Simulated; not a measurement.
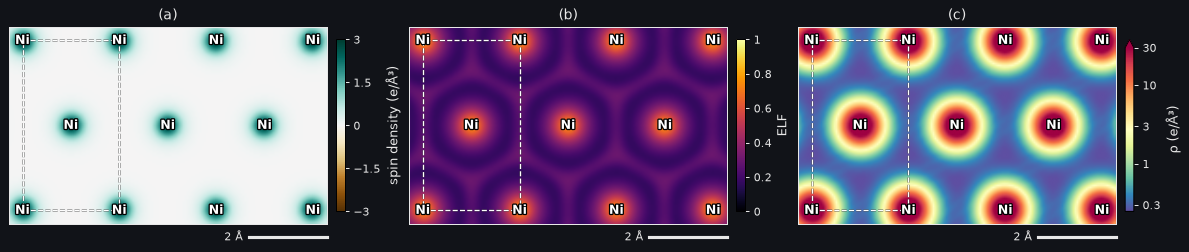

*Ni. (a) spin density; (b) ELF; (c) valence charge density (pseudo) on the (101̄) plane of the conventional cell.*

Space group I4/mmm; changed on purpose from its base cell (zz strain of +2 %, PAW files); computed pressure about −6 GPa in this cell; spin-polarised.

Theory: DFT, PBE, PAW with the program's default frozen-core files, scalar-relativistic.

Core electrons are frozen (PAW), and the valence fields are smoothed inside the atomic spheres.

```
Ni
1.0
     1.76795   -1.76795    0.00000
     1.76795    1.76795    0.00000
     0.00000    0.00000    3.60662
Ni
2
Direct
  0.00000 0.00000 0.00000
  0.50000 0.50000 0.50000
```

Question: What does the map show?

Answer:
- The plane passes through Ni nuclei.
- Ni–Ni (2.50 Å): the density is about 0.31 e/Å³ at the midpoint; the ELF is about 0.25 at the midpoint: no localised pair shows between them.
- Between the atoms the lowest density in this plane is 0.25 e/Å³.
- The features right at Ni lie inside the PAW spheres, where the map follows smoothed inner orbitals and isn't to be read closely.
- The largest spin moments sit on Ni: +0.7 μB (×2) in one cell of 2 atoms: parallel main moments, as they must be, since the calculation's own cell holds one magnetic site. The cell of the calculation (1 atoms) carries 0.6 μB of net spin moment.

Cost: the run behind this needed 23 s of wall time on one thread of Arm Neoverse V2, with a peak memory of 0.48 GiB. The command was `dft run input.yaml --threads 1 --pin off --max-ram 3072MiB --backend cpu --events-out ev --progress --plain --runs-dir out`. The host was shared, and the program was a development build.
